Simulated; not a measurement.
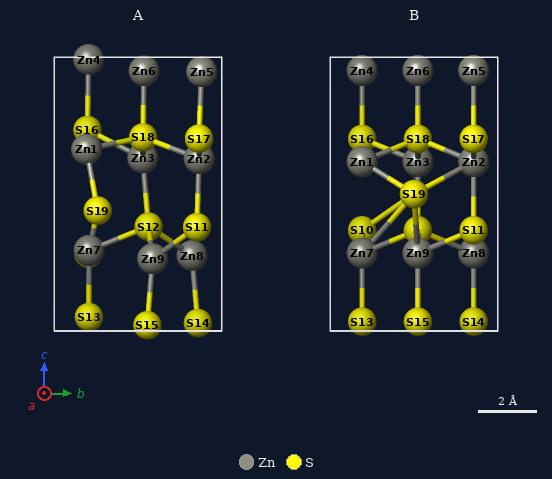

Two geometries of a defect cell of composition Zn$_{9}$S$_{10}$, drawn at one scale. One is the start of a relaxation, the other its converged end. A ball-and-stick model of the cell of the calculation, reduced to other axes (origin shifted), seen along the a axis. Lengths and directions refer to the drawn axes.

All numbers below come from DFT PBE, scalar-relativistic, plane waves, PAW. (plane-wave cutoff 420 eV; k-point mesh 2 × 2 × 2; occupations gaussian; smearing width 0.02 eV; no spin polarisation; atoms relaxed in a fixed cell; force threshold 0.02 eV/Å; at most 60 steps)

Which one is relaxed?

Structure A is the relaxed one. Case: S interstitial, charge +0, atoms relaxed. After 13 accepted moves (15 points after the start) the energy has fallen by 2.829 eV per cell of the calculation. Largest force component: 1.4 eV/Å at the start, 0.0068 eV/Å at the end. The line search rejected the trial step at point 14 of the run, counted from 0. 1 step only repeated the SCF at the same geometry. The atom that moves furthest is S19 (1.50 Å roughly along [2 −3 −1]). Largest moves by element: S 1.50 Å, Zn 0.52 Å. The cell doesn't change. Among the contacts that change: Zn2–S19 2.526 → 4.028 Å, Zn1–S10 2.362 → 3.652 Å, Zn4–S10 3.939 → 2.803 Å, S11–S19 2.587 → 3.565 Å. Near contacts open, among them: Zn2–S19 (2.53 → 4.03 Å), Zn3–S19 (2.64 → 3.44 Å). Among the angles between lasting bonds that change: Zn8–S10–S19 167.8° → 112.4°, Zn1–S19–S10 60.5° → 115.8°, S17–Zn1–S19 170.5° → 117.9°. Cost: 85 s on 4 threads of Oxide Virtual Turin-like Processor (Zen 5), with other jobs on the host, peak memory 1.2 GiB.

Limits of the set-up: the periodic images lie only 6.7 Å apart, so the values are limited by the cell's size.
